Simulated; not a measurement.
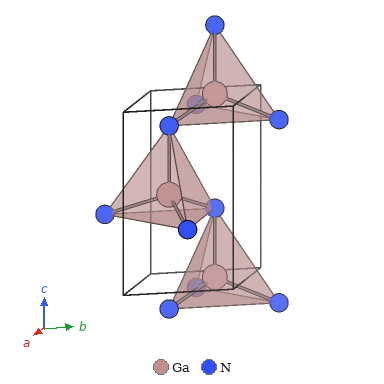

System: GaN, space group P6_3mc (No. 186). The picture shows the conventional cell.

Input file:
```
crystal:
  lattice:
    - [3.0829416435, 0.0, 0.0]
    - [-1.5414708218, 2.6699057816, 0.0]
    - [0.0, 0.0, 5.0259628685]
  atoms:
    - { symbol: Ga, position: [0.3333333333, 0.6666666667, -0.0006023826] }
    - { symbol: Ga, position: [0.6666666667, 0.3333333333, 0.4993976174] }
    - { symbol: "N", position: [0.3333333333, 0.6666666667, 0.3756023826] }
    - { symbol: "N", position: [0.6666666667, 0.3333333333, 0.8756023826] }
basis:
  ecutwfc: 420
kpoints:
  mp_grid: { grid: [12, 12, 6] }
hamiltonian:
  xc: pbesol
scf:
  occupations: { method: fixed }
output:
  eigenvalues: true
phonons:
  method: dfpt
  dielectric: true
  rigid_motions: translations
  eigenvectors: true
```

Command:
```bash
dft run input.yaml --threads 1 --pin off --max-ram 3072MiB --backend cpu --events-out ev --progress --plain --runs-dir out
```

Method: infrared-active and silent optical phonons at the zone centre of an insulator with atoms at rest in the given cell, intensity summed over the level, zero macroscopic field, imaginary frequencies are negative; PAW. Level: PBEsol, no spin polarisation.

wave cutoff 420 eV; k mesh 12×12×6; occupations fixed; pressure 22 GPa.

Predict the infrared spectrum of the zone-centre phonons.

The strongest infrared line is at 625.2 cm⁻¹, followed by 605.1 (55 % of it).

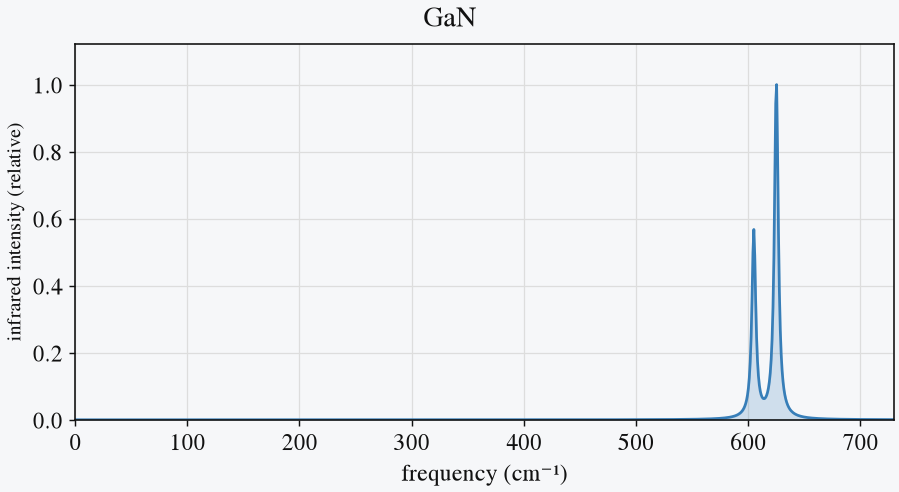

Lines are broadened by Lorentzians of 4.2 cm⁻¹ full width; the spectrum is scaled to its strongest line. These are zero-field (TO) frequencies; inactive modes don't show.

Keep in mind: response not fully shown to be converged on the k mesh.

Cost: the PBEsol phonon run behind this took 90 s (wall time) on one thread of AMD EPYC 9R45 (Zen 5), with a peak memory of 1.4 GiB. The host was shared with other jobs. The program was a development build.
